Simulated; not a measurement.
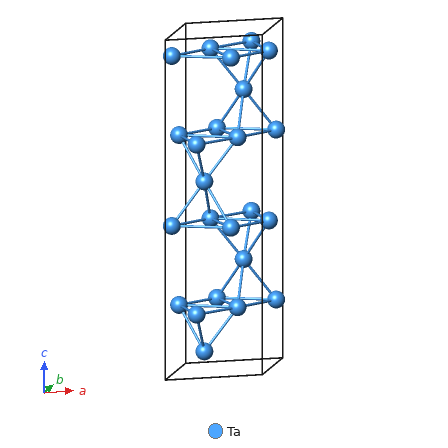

System: Ta, space group P6_322 (No. 182). The picture shows the cell.

Starting cell:
```
CELL_PARAMETERS angstrom
-4.97045 0.00000 0.00000
-2.48523 -4.30454 0.00000
0.00000 0.00000 16.73674
ATOMIC_POSITIONS crystal
Ta 0.32317 0.67683 0.43750
Ta 0.32317 0.67683 0.93750
Ta 0.67683 0.00000 0.93750
Ta 0.67683 0.00000 0.43750
Ta 0.00000 0.32317 0.43750
Ta 0.00000 0.32317 0.93750
Ta 0.67683 0.32317 0.18750
Ta 0.67683 0.32317 0.68750
Ta 0.32317 0.00000 0.18750
Ta 0.32317 0.00000 0.68750
Ta 0.00000 0.67683 0.18750
Ta 0.00000 0.67683 0.68750
Ta 0.66667 0.66667 0.31250
Ta 0.66667 0.66667 0.81250
Ta 0.33333 0.33333 0.06250
Ta 0.33333 0.33333 0.56250
```

Calculation: rigid opening of a crystal across a plane by lengthening cell vector c along the normal, one cut a cell, unrelaxed, by plane-wave density functional theory with PAW datasets, free energies less that of the undisturbed cell; scalar-relativistic. Level: PBEsol, no spin polarisation.

- wave cutoff: 420 eV
- k mesh: 9×9×3
- occupations: Gaussian
- smearing width: 0.15 eV
- k shift: (0, 0, 0) (mesh steps)
- start: relaxed
- height of the cut: 0 (fraction of cell vector c)

Describe the result: the separation energy and traction against opening. The opening takes the values 0.0, 0.5, 1.0, 2.0, 3.0 Å.

The separation energy rises from 0.0 mJ/m² at opening 0.0 Å to 2921.2 mJ/m² at 3.0 Å. The traction goes from −0.03 GPa at opening 0.0 Å to 2.61 GPa at 3.0 Å, not monotonically, with a high of 16.30 GPa at 0.5 Å.

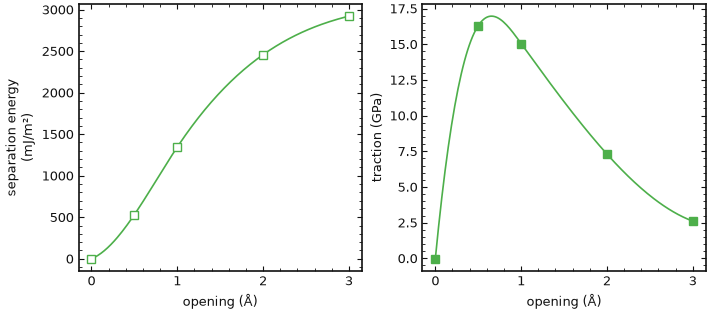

Timing: 5 of the runs behind this (PBEsol single point; inputs of 16 atoms) took 47 s to 2.6 min of wall time each (median 1.8 min), on 2 threads of Intel Xeon Platinum 8259CL (Skylake/Cascade Lake). Launch command: `dft run input.yaml --threads 2 --pin off --max-ram 5120MiB --backend cpu --events-out ev --progress --plain --runs-dir out`. The hosts were shared, and the program was a development build.
